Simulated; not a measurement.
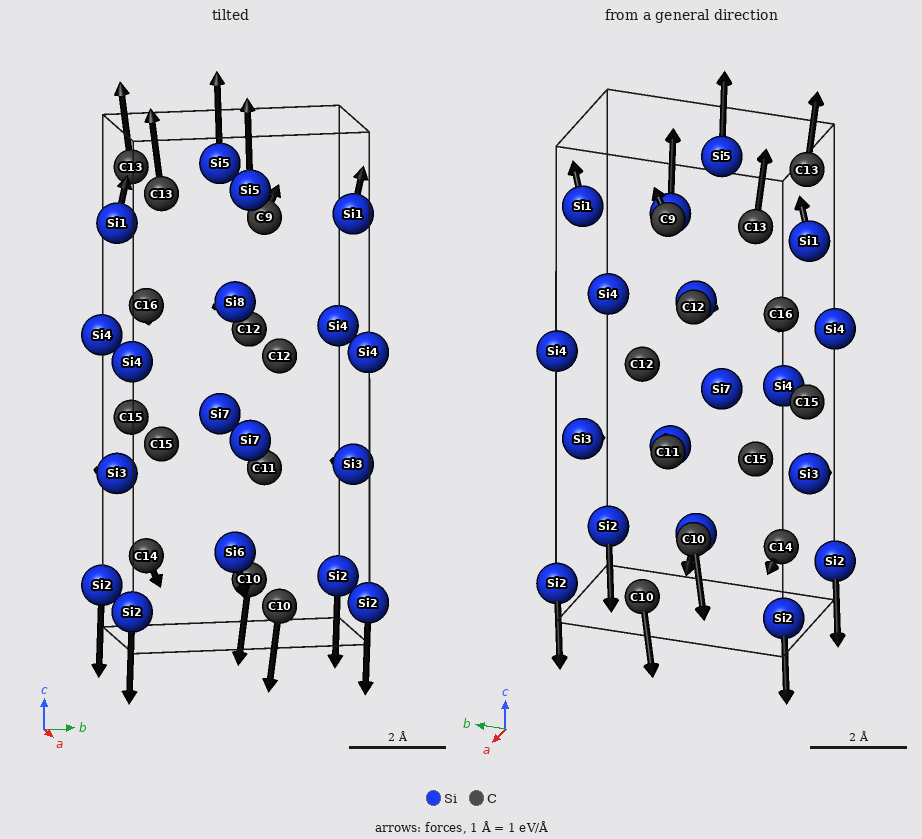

View slightly off an axis and from a general direction, drawn as a spheres-only model. One simulation cell is framed, with atoms on its boundary repeated. The arrows are the computed forces on the atoms.

System: SiC. Theory: DFT PBE, scalar-relativistic, plane waves, PAW. Numerical settings: a cutoff energy of 420 eV, a 9×5×3 sampling of the Brillouin zone, Gaussian smearing of 0.05 eV, no spin polarisation.

**Is the structure at rest?**

No. The atoms still feel forces of up to about 1.6 eV/Å, far above a usual threshold of 0.01 to 0.03 eV/Å.

It goes back to a structure as deposited in the Crystallography Open Database. The crystal was then opened or pressed together across a cut. It was run through an electronic-structure code as a DFT input.

Time and hardware: the PBE single point behind this (16 atoms in its input) took 6.4 s (wall time) on 2 threads of Intel Xeon 6975P-C (Granite Rapids), with a peak memory of 0.51 GiB. The host was shared, and the program was a development build.
